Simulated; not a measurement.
Input

```
crystal:
  lattice:
    - [3.930777878, 0.0, 0.0]
    - [-1.965388939, 3.404153499, 0.0]
    - [0.0, 0.0, 6.11195352]
  atoms:
    - { symbol: La, position: [0.3333333333, 0.6666666667, 0.24623568] }
    - { symbol: La, position: [0.6666666667, 0.3333333333, 0.75376432] }
    - { symbol: O, position: [0.0, 0.0, 0.0] }
    - { symbol: O, position: [0.3333333333, 0.6666666667, 0.64589065] }
    - { symbol: O, position: [0.6666666667, 0.3333333333, 0.35410935] }
hamiltonian:
  xc: lda
  pseudopotentials: { kind: paw }
kpoints:
  mp_grid: { grid: [8, 8, 5] }
scf:
  occupations: { method: fermi_dirac, width: 0.05 }
output:
  forces: true
  stress: true
  eigenvalues: true
  write_density: true
  write_potential: true
  elf: true
  volumetric_format: npy
relax:
  f_tol: 0.01
  max_steps: 40
  cell: { stress_tol: 0.05 }
```

Launched as:

```sh
dft run input.yaml --threads 2 --pin off --max-ram 5632MiB --backend cpu --events-out ev --progress --plain --runs-dir out
```

Below, planes, directions and counts refer to the conventional cell (a = 3.88 Å, b = 3.88 Å, c = 5.95 Å, α = 90.00°, β = 90.00°, γ = 120.00°).

The fields are those of the run's last geometry, not of the input's.

Space group P-3m1; a cell that goes back to a database of computed crystals (as listed there, or changed since), not necessarily the ambient phase.

The calculation used Kohn-Sham DFT of a periodic cell, LDA, built-in PAW.

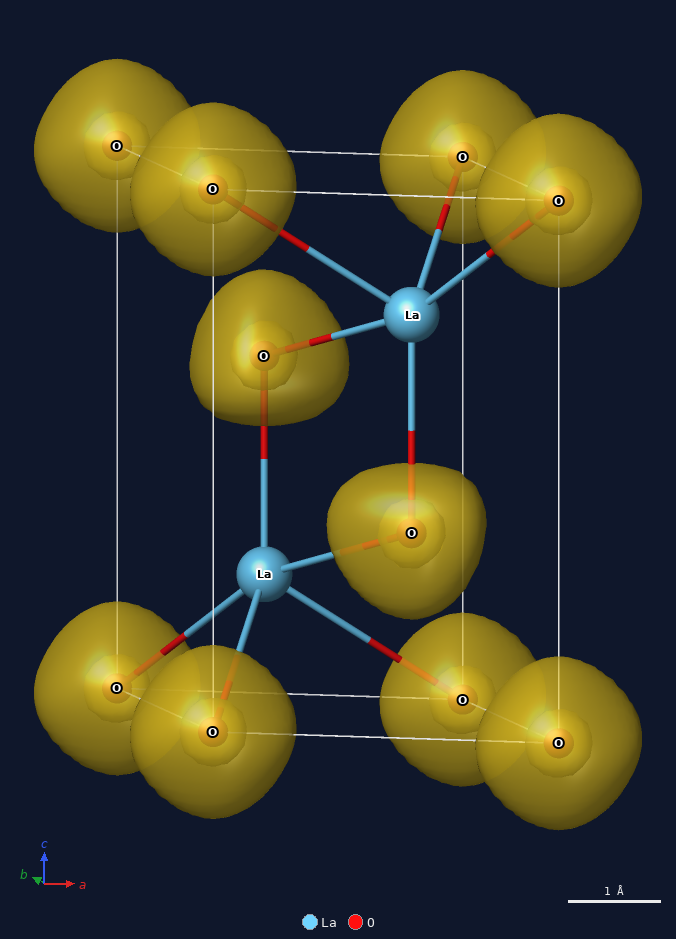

La$_{2}$O$_{3}$. Isosurface of the ELF at 0.7 (yellow), seen slightly off an axis. Core shells and regions of very low density are left out. Sticks mark near contacts.

### Where are the electrons localised?

The ELF exceeds this value in three regions wrapped around O (the valence shell of each), counted in one cell of 5 atoms. Any copies at cell faces, edges or corners count once. Profiles from the grid: La–O (2.33 Å): the ELF is about 0.30 at the midpoint; a closed-shell, largely ionic contact. La–O (2.40 Å): the ELF is about 0.25 at the midpoint: a largely ionic contact.

Timing: the LDA cell relaxation behind this (5 atoms in its input) took 22 s on 2 threads of Arm Neoverse V2, with a peak memory of 0.4 GiB. The host was shared, and the program was a development build.
